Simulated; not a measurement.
Take the following structure.

```cif
data_structure
_symmetry_space_group_name_H-M 'P 1'
_symmetry_Int_Tables_number 1
_cell_length_a 3.8898
_cell_length_b 3.8898
_cell_length_c 3.8898
_cell_angle_alpha 90.000
_cell_angle_beta 90.000
_cell_angle_gamma 90.000
_cell_volume 58.85
loop_
_atom_site_label
_atom_site_type_symbol
_atom_site_fract_x
_atom_site_fract_y
_atom_site_fract_z
_atom_site_occupancy
Pd1 Pd 0.00000 0.00000 0.00000 1
Pd2 Pd 0.00000 0.50000 0.50000 1
Pd3 Pd 0.50000 0.00000 0.50000 1
Pd4 Pd 0.50000 0.50000 0.00000 1
```

Describe what this structure looks like.

Answer. The element is palladium. Its lattice is face-centred cubic, its space group Fm-3m (No. 225). In terms of structure types, this is face-centred cubic (Cu type). The cell holds four atoms. About every Pd there are twelve Pd in a cuboctahedral arrangement at 2.75 Å. The bonds build a three-dimensional framework.

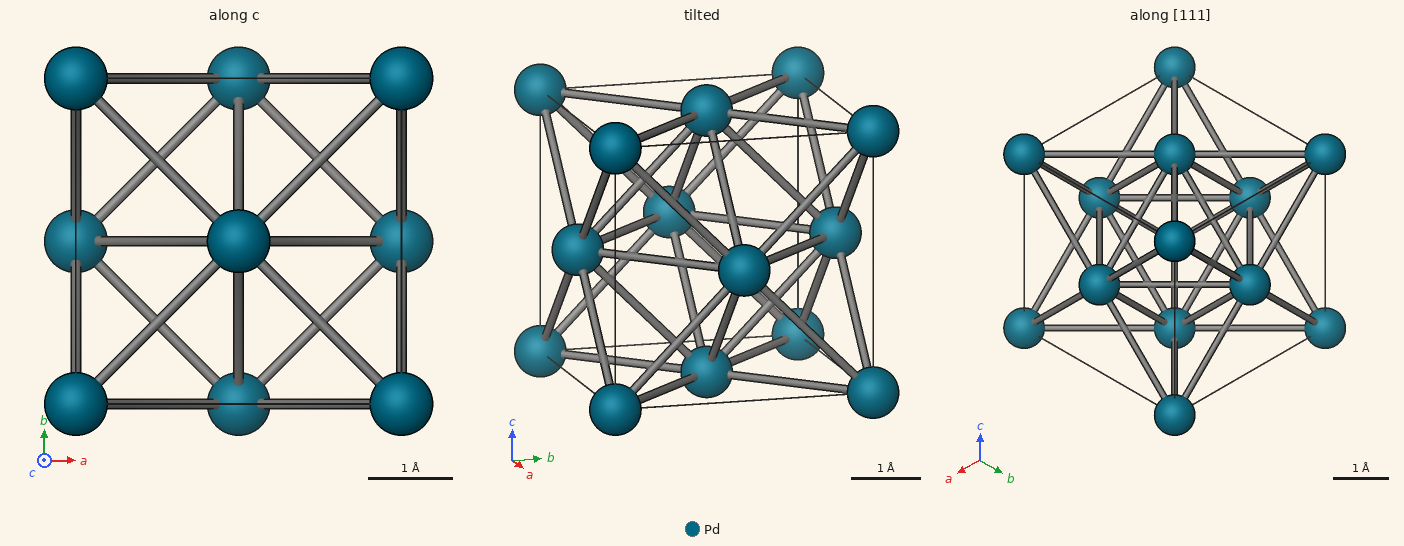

Structure drawing (ball-and-stick), viewed along the c axis, slightly off an axis and along [111]. The conventional unit cell is drawn as a box. Colours: palladium blue.

The cell started as a structure as deposited in the Crystallography Open Database. Earlier steps of the study, as a rule a relaxation of our own, may have changed the cell and positions, so they can lie some per cent off the listed ones. An electronic-structure calculation with the program was run on it.

At this level of theory the run's own cell isn't at rest (compressed, at 8 GPa), so its distances can differ from those at equilibrium, the more so the softer the solid.

Timing: the run behind this took 17 s of wall time on one thread of Intel Xeon Platinum 8488C (Sapphire Rapids), with a peak memory of 0.53 GiB. Command: `dft run input.yaml --threads 1 --pin off --max-ram 2048MiB --backend cpu --events-out ev --progress --plain --runs-dir out`. The host was shared, so the time is rough. The program was a development build.
